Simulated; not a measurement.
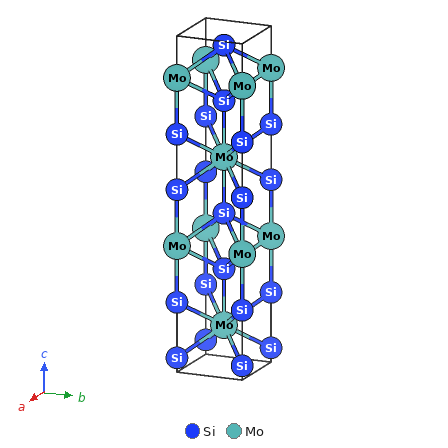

System: Si₂Mo, space group I4/mmm (No. 139). The picture shows the cell.

The given structure:
```
CELL_PARAMETERS angstrom
-3.19007 0.00000 0.00000
0.00000 -3.19007 0.00000
0.00000 0.00000 15.64277
ATOMIC_POSITIONS crystal
Si 0.00000 0.00000 0.04253
Si 0.50000 0.50000 0.79253
Si 0.00000 0.00000 0.54253
Si 0.50000 0.50000 0.29253
Si 0.00000 0.00000 0.20747
Si 0.50000 0.50000 0.95747
Si 0.00000 0.00000 0.70747
Si 0.50000 0.50000 0.45747
Mo 0.50000 0.50000 0.62500
Mo 0.00000 0.00000 0.37500
Mo 0.50000 0.50000 0.12500
Mo 0.00000 0.00000 0.87500
```

How it was computed, with an electronic-structure code: rigid slide of a crystal across a plane by tilting cell vector c, one fault a cell, unrelaxed, by plane-wave density functional theory with PAW datasets, free energies less that of the undisturbed cell; scalar-relativistic. Level: PBEsol, no spin polarisation.

- wave cutoff: 420 eV
- k mesh: 15×15×3
- occupations: Gaussian
- smearing width: 0.15 eV
- k shift: (0, 0, 0) (mesh steps)
- start: relaxed
- height of the cut: 0 (fraction of cell vector c)
- slip vector: (1, 0) (multiples of cell vectors a and b)

The points at slip 0.6, 0.7, 0.8 and 0.9 follow from computed ones by symmetry.

Describe the result: the fault energy and shear traction against slip. The slip takes the values 0.0, 0.1, 0.2, 0.3, 0.4, 0.5, 0.6, 0.7, 0.8, 0.9.

The highest fault energy among the points, a lower bound to the barrier to rigid slip along this vector, is 5310 mJ/m² at slip 0.5; no local minimum, hence no metastable fault, shows among the points. The shear traction goes from 0 GPa at slip 0.0 to −26 GPa at 0.9, not monotonically, with a high of 52 GPa at 0.3 and a low of −52 GPa at 0.7. The spacing at cut is 1.33 Å.

| slip (fraction of the slip vector) | fault energy (mJ/m²) | shear traction (GPa) |
| --- | --- | --- |
| 0.0 | 0.0 | 0 |
| 0.1 | 428.4 | 26 |
| 0.2 | 1614.5 | 46 |
| 0.3 | 3231.5 | 52 |
| 0.4 | 4692.4 | 36 |
| 0.5 | 5305.8 | 0 |
| 0.6 | 4692.4 | −36 |
| 0.7 | 3231.5 | −52 |
| 0.8 | 1614.5 | −46 |
| 0.9 | 428.4 | −26 |

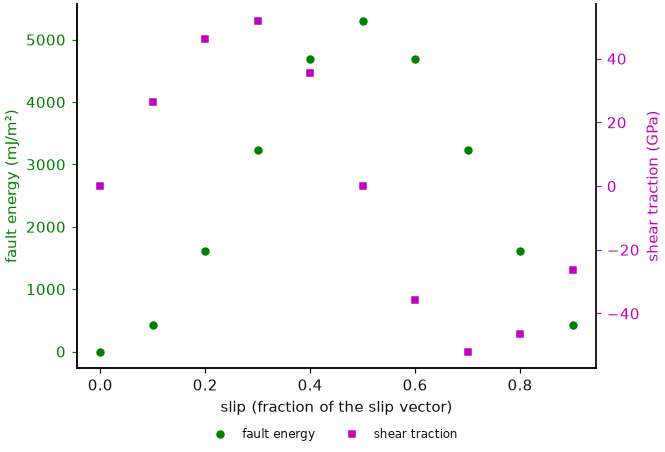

Run times: 6 of the runs behind this (PBEsol single point; inputs of 12 atoms) took 22 to 85 s of wall time each (median 53 s), on 2 threads of Intel Xeon at 2.7 GHz. Launch command: `dft run input.yaml --threads 2 --pin off --max-ram 5120MiB --backend cpu --events-out ev --progress --plain --runs-dir out`. The hosts were shared, and the program was a development build.
